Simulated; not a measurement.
# Geometry relaxation of Mo3HS6 (part 2 of 2)

Mo3HS6 (slab, 10 atoms in the cell); DFT PBEsol, scalar-relativistic, plane waves, PAW, no spin polarisation; cutoff 420 eV, 10×5×1 k-mesh, Gaussian smearing of 0.1 eV. The structure derives from an entry of the Crystallography Open Database. The input holds or restrains some coordinates. It belongs to a series of runs on one base structure; here: H over the place (0/6, 1/6) of the surface cell, its height relaxed.

Output, continued
```
--- Per-component energies (eV) ---
  E_band       = -1260.559163
  E_kinetic    = 1980.401335
  E_local      = -64238.296002  (includes V_loc(G=0)·N_el)
  E_nonlocal   = 608.808553
  E_hartree    = 31035.234783
  E_xc         = -1131.418443
  E_vxc        = -1219.242405  (∫ρ·V_xc dr)
  E_paw        = -12937.371705  (= ΣΔE_a)
  E_vpaw       = -466.329516  (= ΣTr[D̂ρ^β])
  E_aug_tail   = -0.001032  (compensation charges beyond the density's cutoff)
  E_efield     = 0.005788  (sawtooth field / dipole correction)
  E_vefield    = 3.644631  (∫n·V_field dr)
  E_ewald      = 24660.469298
  E_core_change = 0.999594  (= ΣΔE_core)
  E_smearing   = -0.033559  (= −TS)
  E_closure    = 0.000000  (closes the sum)
  Σ components = -20021.201390   (vs F -20021.201390, Δ=0.00e0)
--- Forces (eV/Å), atoms counted from 1 ---
  atom   1  S      0.00559899     1.63779641    -0.60013148
  atom   2  Mo     0.01761513    -3.00437467     2.65504820
  atom   3  S      0.01522668     0.87112838    -1.33584346
  atom   4  S      0.02325045     0.37156256    -1.29536964
  atom   5  Mo    -0.12690411     0.05351656     1.02483569
  atom   6  S     -0.02443978     0.01829407    -0.09970308
  atom   7  S      0.00279864     0.23394966     0.24937262
  atom   8  Mo     0.35766614     0.19584110    -0.94494245
  atom   9  S     -0.40307402    -0.82173834     0.34664449
  atom  10  H      0.13229507     0.44396274     0.00020313
  max |Σ_I F_I| component: 1.14e-4 eV/Å
--- Band table (eV; the first three rows and the last of 26) ---
  k-point 0: bands = ["-60.6359", "-60.6015", "-60.3735", "-35.0762", "-34.8866", "-34.7528", "-34.6427", "-34.6146", "-34.5993", "-34.5215", "-34.4855", "-34.4285", "-14.3439", "-13.8205", "-12.7728", "-12.6147", "-12.4776", "-11.3928", "-7.1624", "-5.7170", "-5.2551", "-4.6842", "-4.1370", "-3.7852", "-3.6403", "-3.1630", "-2.9968", "-2.9429", "-2.8741", "-2.4069", "-2.0647", "-1.2441", "-1.2206", "-0.9862", "-0.7788", "-0.5768", "-0.4037", "-0.3549", "-0.0417", "0.3981", "1.0947", "1.4668", "2.0022", "2.2055", "2.6427", "2.7210", "2.9303", "3.2348", "3.8386", "4.1141"]
  k-point 1: bands = ["-60.6359", "-60.6015", "-60.3735", "-35.0762", "-34.8866", "-34.7529", "-34.6427", "-34.6146", "-34.5993", "-34.5215", "-34.4855", "-34.4285", "-14.3262", "-13.7459", "-12.8096", "-12.6311", "-12.5184", "-11.4612", "-7.1498", "-5.5155", "-5.3028", "-4.6192", "-4.1217", "-3.8485", "-3.5272", "-3.1585", "-3.0476", "-2.8682", "-2.8374", "-2.3912", "-2.2433", "-1.4209", "-1.2253", "-1.1612", "-0.9754", "-0.5582", "-0.4528", "-0.0575", "0.0221", "0.4443", "1.0434", "1.4573", "2.0369", "2.1594", "2.6222", "2.6642", "2.8919", "3.3213", "3.8463", "4.2436"]
  k-point 2: bands = ["-60.6359", "-60.6015", "-60.3735", "-35.0762", "-34.8866", "-34.7529", "-34.6428", "-34.6146", "-34.5993", "-34.5215", "-34.4855", "-34.4285", "-14.2997", "-13.5557", "-13.0267", "-12.6281", "-12.5096", "-11.5813", "-7.1348", "-5.4705", "-4.9011", "-4.5019", "-4.3344", "-3.7765", "-3.4717", "-3.1438", "-3.0388", "-2.8117", "-2.7817", "-2.6325", "-2.3651", "-1.7536", "-1.2617", "-1.2266", "-1.0052", "-0.5835", "-0.5231", "-0.0862", "0.2428", "0.6283", "0.9698", "1.3918", "2.0613", "2.0988", "2.5901", "2.6341", "2.7462", "3.5486", "3.8876", "4.4305"]
  k-point 25: bands = ["-60.6098", "-60.5758", "-60.3509", "-35.0268", "-34.9666", "-34.9220", "-34.8654", "-34.7044", "-34.6526", "-34.5882", "-34.5338", "-34.4588", "-13.4764", "-12.4195", "-12.1936", "-11.9702", "-11.8258", "-10.8738", "-6.8129", "-5.8389", "-5.7633", "-5.2502", "-4.6929", "-4.5276", "-4.1743", "-3.8328", "-3.5113", "-3.4405", "-3.2499", "-2.9506", "-2.7027", "-2.4796", "-2.2099", "-2.1539", "-1.6304", "-1.1174", "-0.9100", "0.2412", "1.0774", "1.1665", "1.2269", "2.0769", "2.3111", "2.6272", "2.7234", "3.0364", "3.0780", "3.2444", "3.9860", "5.0009"]
--- Relaxed structure (3 steps of the walk, 3 accepted, 0 SCFs on fresh bases) ---
  F+E_penalty+E_count = -20021.20139035 eV   max|allowed force component| = 2.031e-4 eV/Å
  atoms:
    - { symbol: S, position: [0.8927216587, 0.7854433174, 0.3312576919] }
    - { symbol: Mo, position: [0.532155393, 0.0643107859, 0.3568487551] }
    - { symbol: S, position: [0.17158912720000002, 0.3431782543, 0.38243981819999995] }
    - { symbol: S, position: [0.4248770516, 0.8497541031999999, 0.4354374435999999] }
    - { symbol: Mo, position: [0.0634283179, 0.12684293149999998, 0.45603511569999994] }
    - { symbol: S, position: [0.7047428114999998, 0.40946541239999995, 0.48619708939999995] }
    - { symbol: S, position: [0.9628665561, 0.9257405525999999, 0.5411345583] }
    - { symbol: Mo, position: [0.6028601598, 0.20572210299999996, 0.5588565878] }
    - { symbol: S, position: [0.17301608779999997, 0.34603811279999996, 0.6172031673] }
    - { symbol: H, position: [0.17301608780000002, 0.5127047794, 0.6504177186645044] }
```

Trajectory as extended XYZ (Å, eV, eV/Å), 3 frames, from step=1 to step=3
```
10
Lattice="3.1204 0.0000 0.0000 -1.5602 6.1523 0.0000 0.0000 0.0000 25.6598" Properties=species:S:1:pos:R:3:forces:R:3 step=1 energy=-20021.20114
S     1.5602    4.8323    8.5000    0.0056   1.6375  -0.6002
Mo    1.5602    0.3957    9.1567    0.0176  -3.0038   2.6551
S     0.0000    2.1113    9.8133    0.0152   0.8712  -1.3364
S     0.0000    5.2280   11.1732    0.0231   0.3719  -1.2953
Mo    0.0000    0.7804   11.7018   -0.1265   0.0531   1.0251
S     1.5602    2.5192   12.4757   -0.0243   0.0178  -0.0997
S     1.5602    5.6955   13.8854    0.0027   0.2342   0.2475
Mo    1.5602    1.2657   14.3401    0.3578   0.1990  -0.9360
S     0.0000    2.1289   15.8373   -0.4213  -0.7441   0.4039
H    -0.2600    3.1543   16.6973    0.1501   0.3632  -0.0641
10
Lattice="3.1204 0.0000 0.0000 -1.5602 6.1523 0.0000 0.0000 0.0000 25.6598" Properties=species:S:1:pos:R:3:forces:R:3 step=2 energy=-20021.20133
S     1.5602    4.8323    8.5000    0.0056   1.6377  -0.6001
Mo    1.5602    0.3957    9.1567    0.0176  -3.0041   2.6551
S     0.0000    2.1113    9.8133    0.0152   0.8712  -1.3361
S     0.0000    5.2280   11.1732    0.0232   0.3717  -1.2953
Mo    0.0000    0.7804   11.7018   -0.1267   0.0533   1.0249
S     1.5602    2.5192   12.4757   -0.0244   0.0181  -0.0997
S     1.5602    5.6955   13.8854    0.0027   0.2341   0.2485
Mo    1.5602    1.2657   14.3401    0.3577   0.1974  -0.9406
S     0.0000    2.1289   15.8373   -0.4120  -0.7836   0.3748
H    -0.2600    3.1543   16.6933    0.1411   0.4043  -0.0313
10
Lattice="3.1204 0.0000 0.0000 -1.5602 6.1523 0.0000 0.0000 0.0000 25.6598" Properties=species:S:1:pos:R:3:forces:R:3 step=3 energy=-20021.20139
S     1.5602    4.8323    8.5000    0.0056   1.6378  -0.6001
Mo    1.5602    0.3957    9.1567    0.0176  -3.0044   2.6550
S     0.0000    2.1113    9.8133    0.0152   0.8711  -1.3358
S     0.0000    5.2280   11.1732    0.0232   0.3716  -1.2954
Mo    0.0000    0.7804   11.7018   -0.1269   0.0535   1.0248
S     1.5602    2.5192   12.4757   -0.0244   0.0183  -0.0997
S     1.5602    5.6955   13.8854    0.0028   0.2339   0.2494
Mo    1.5602    1.2657   14.3401    0.3577   0.1958  -0.9449
S     0.0000    2.1289   15.8373   -0.4031  -0.8217   0.3466
H    -0.2600    3.1543   16.6896    0.1323   0.4440   0.0002
```

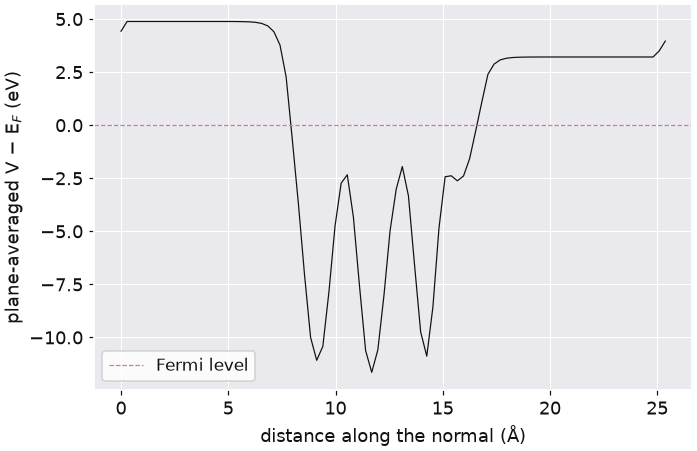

*Plane average of the electrostatic potential energy of an electron across the cell, from the Fermi level.*

The vacuum level lies 3.21 eV above the Fermi level on the upper side and 4.88 eV on the lower.

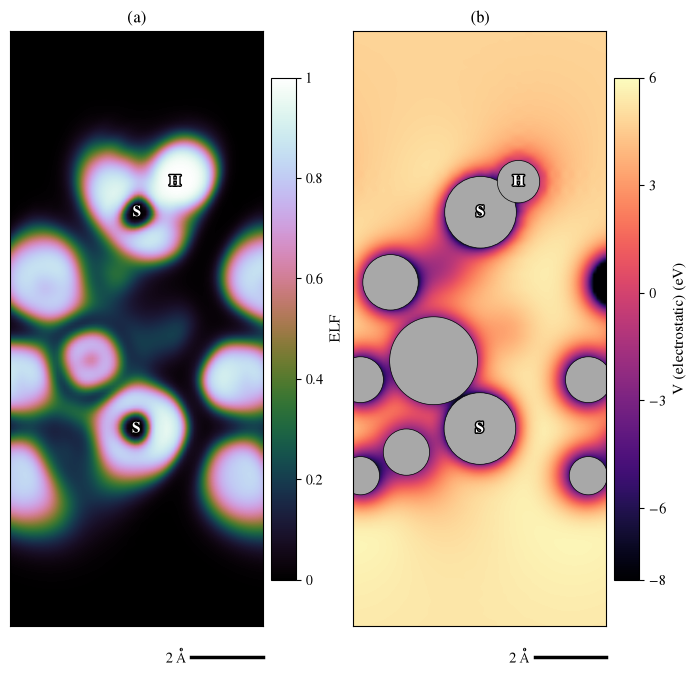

*(a) ELF; (b) electrostatic potential (local pseudopotential plus Hartree) felt by an electron on the (100) plane of the calculation cell, a cut from vacuum to vacuum. Grey discs, where drawn, cover atomic cores.*

S–H (1.36 Å): the ELF climbs to about 1 towards the hydrogen, as it does in any bond to H (a covalent bond by its length). In a PAW calculation such maps are meaningful between the atoms, not at the nuclei.

This output came from the following input.

Input file
```yaml
crystal:
  lattice:
    - [3.1204068985, 0.0, 0.0]
    - [-1.5602034492, 6.1523257957, 0.0]
    - [0.0, 0.0, 25.6597815141]
  atoms:
    - { symbol: S, position: [0.8927216587, 0.7854433174, 0.3312576919] }
    - { symbol: Mo, position: [0.532155393, 0.0643107859, 0.3568487551] }
    - { symbol: S, position: [0.1715891272, 0.3431782543, 0.3824398182] }
    - { symbol: S, position: [0.4248770516, 0.8497541032, 0.4354374436] }
    - { symbol: Mo, position: [0.0634283179, 0.1268429315, 0.4560351157] }
    - { symbol: S, position: [0.7047428115, 0.4094654124, 0.4861970894] }
    - { symbol: S, position: [0.9628665561, 0.9257405526, 0.5411345583] }
    - { symbol: Mo, position: [0.6028601598, 0.205722103, 0.5588565878] }
    - { symbol: S, position: [0.1730160878, 0.3460381128, 0.6172031673] }
    - { symbol: H, position: [0.1730160878, 0.5127047794, 0.6507186514] }
basis:
  ecutwfc: 420
kpoints:
  mp_grid: { grid: [10, 5, 1] }
hamiltonian:
  xc: pbesol
scf:
  occupations: { method: gaussian, width: 0.1 }
output:
  forces: true
  eigenvalues: true
  write_density: true
  write_potential: true
  elf: true
  volumetric_format: npy
relax:
  adjacent_minimum: "off"
  f_tol: 0.02
  max_steps: 25
  constraints: [{ sites: [0, 1, 2, 3, 4, 5, 6, 7, 8] }, { site: 9, fix: xy }]
efield:
  axis: 3
  dipole_correction: true
  ramp_width: 0.04
```

Launched with:
```bash
dft run input.yaml --threads 4 --pin off --max-ram 10240MiB --backend cpu --events-out ev --progress --plain --runs-dir out
```

Summary

| quantity | value |
| --- | --- |
| outcome | converged under the restraints of the input |
| electrons treated | 79 |
| free energy | −20021.2014 eV |
| work function, top face | 3.21 eV |
| work function, bottom face | 4.88 eV |
| Fermi energy | 1.022 eV |
| gap on the k-point mesh | none (metallic) |
| final volume | 492.61 Å³ |
| work function (upper face) | 3.21 eV |
| largest force (length of the vector) at the end, held atoms and coordinates included | 4.009 eV/Å |
| hardware | 4 threads of Intel Xeon @ 2.50GHz (Skylake/Cascade Lake), 32 GiB of memory available, shared host |
| wall time | 49 s (CPU time 3.2 min) |
| peak memory | 1.2 GiB |

Notes

Warnings of the run: the exchange-correlation potential is rough where the density is thin. The cell holds an odd number of electrons but the run has no spin polarisation.
